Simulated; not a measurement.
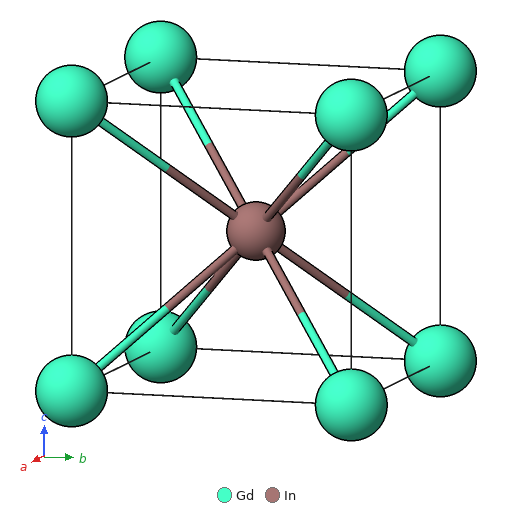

System: GdIn, space group Pm-3m (No. 221). The picture shows the conventional cell.

Structure:
```cif
data_structure
_symmetry_space_group_name_H-M 'P 1'
_symmetry_Int_Tables_number 1
_cell_length_a 3.7997
_cell_length_b 3.7997
_cell_length_c 3.7997
_cell_angle_alpha 90.000
_cell_angle_beta 90.000
_cell_angle_gamma 90.000
_cell_volume 54.86
loop_
_atom_site_label
_atom_site_type_symbol
_atom_site_fract_x
_atom_site_fract_y
_atom_site_fract_z
_atom_site_occupancy
Gd1 Gd 0.00000 0.00000 0.00000 1
In1 In 0.50000 0.50000 0.50000 1
```

One of the inputs:
```
crystal:
  lattice:
    - [3.79965897, 0.0, 0.0]
    - [0.0, 3.79965897, 0.0]
    - [0.0, 0.0, 3.79965897]
  atoms:
    - { symbol: Gd, position: [0.0, 0.0, 0.0], spin: 7.0 }
    - { symbol: In, position: [0.5, 0.5, 0.5] }
magnetization:
  spin_polarized: true
kpoints:
  mp_grid: { grid: [9, 9, 9] }
  band_path:
    path:
      - [0.0, 0.0, 0.0]
      - [0.0, 0.5, 0.0]
      - [0.5, 0.5, 0.0]
      - [0.0, 0.0, 0.0]
      - [0.5, 0.5, 0.5]
      - [0.0, 0.5, 0.0]
      - [0.5, 0.5, 0.5]
      - [0.5, 0.5, 0.0]
    npoints: 8
scf:
  occupations: { method: fermi_dirac, width: 0.05 }
hamiltonian:
  xc: pbesol
  pseudopotentials: { kind: paw }
output:
  forces: true
  stress: true
  eigenvalues: true
  efg: { contact_densities: true }
  populations: true
  bader: true
  dos: { projected: true, de: 0.2, e_range: [-14, 8] }
```

How it was computed, with an electronic-structure code: periodic Kohn-Sham DFT of a crystal at fixed atoms, scaled to the stated factor times the given cell; pressure positive in compression. Level: PBEsol, collinear spin. The state reached is ferromagnetic.

method frozen-core PAW; relativity scalar; k mesh 9×9×9; occupations Fermi–Dirac; smearing width 0.05 eV; wave cutoff 420 eV; PAW set soft_2.

V(given) is 27.43 Å³/atom.

Predict the pressure against V/V(given). The V/V(given) takes the values 0.941, 0.970, 1.000, 1.030, 1.060.

The pressure falls from 1.055 GPa at V/V(given) 0.941 to −4.820 GPa at 1.060, and changes sign near 0.958. The volume at zero pressure from a fit of the pressures is 26.2 Å³/atom. The bulk modulus from that fit is 58.8 GPa.

```tsv
V/V(given)	pressure (GPa)
0.941	1.055
0.970	-0.775
1.000	-2.365
1.030	-3.705
1.060	-4.820
```

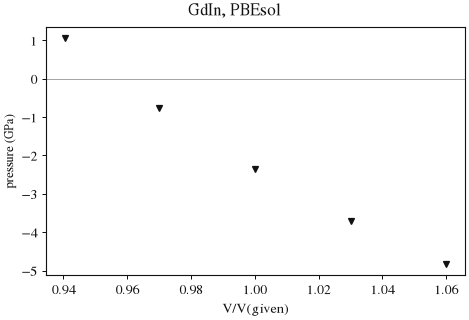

Note: PAW files made with PBE; no spin-orbit coupling on heavy atoms; open f shell, the state may not be the lowest.

Time and hardware: 5 timed runs behind this (inputs of 2 atoms) needed 9.7 to 23 s of wall time each (median 12 s), on one thread (processor not recorded). The program was a development build.
